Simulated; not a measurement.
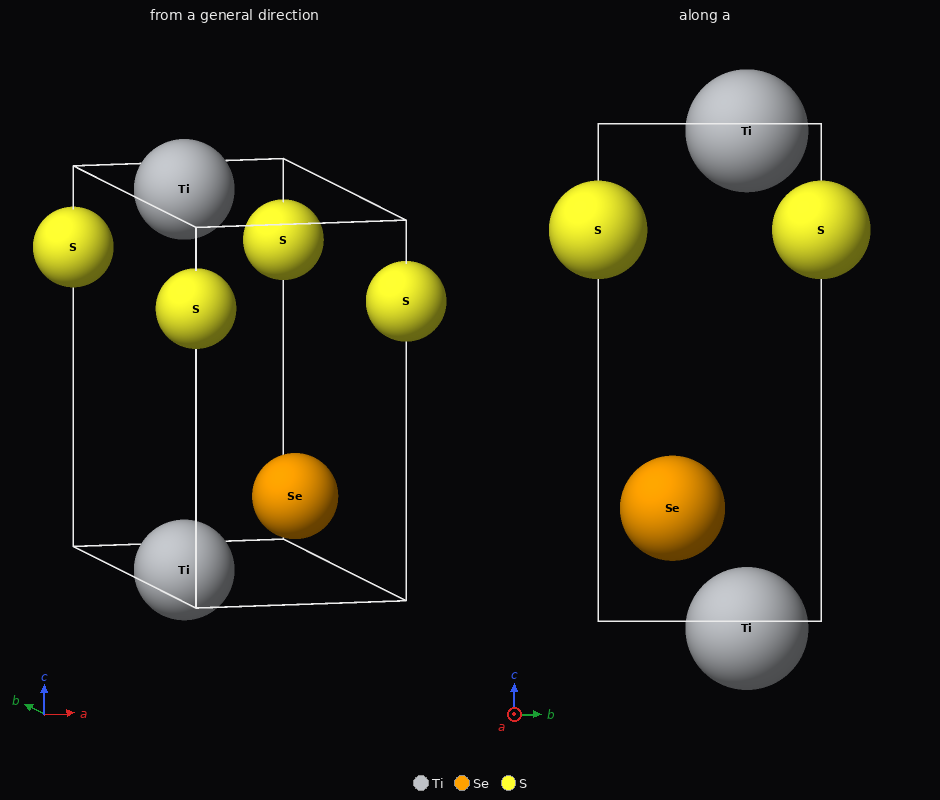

Crystal structure, spheres-only style, seen from a general direction and along the a axis. One conventional unit cell is framed, with atoms on its boundary repeated.

> Read off the composition.

TiSeS. The cell holds 1 Ti, 1 Se, 1 S, counting shared atoms by their share.

> Give the crystal system and centring.

Primitive hexagonal lattice; the crystal system is trigonal.

> Space group?

P3m1 (No. 156), with Ti on 1b, Se on 1c and S on 1a.

The initial geometry was a structure listed in the Materials Project. Relaxation method: DFT PBE, scalar-relativistic, plane waves, PAW.

Time and hardware: the PBE cell relaxation behind this (3 atoms in its input) took 7.2 min (wall time) on one thread of Arm Neoverse V1, with a peak memory of 0.63 GiB. The host was shared with other jobs. The program was a development build.
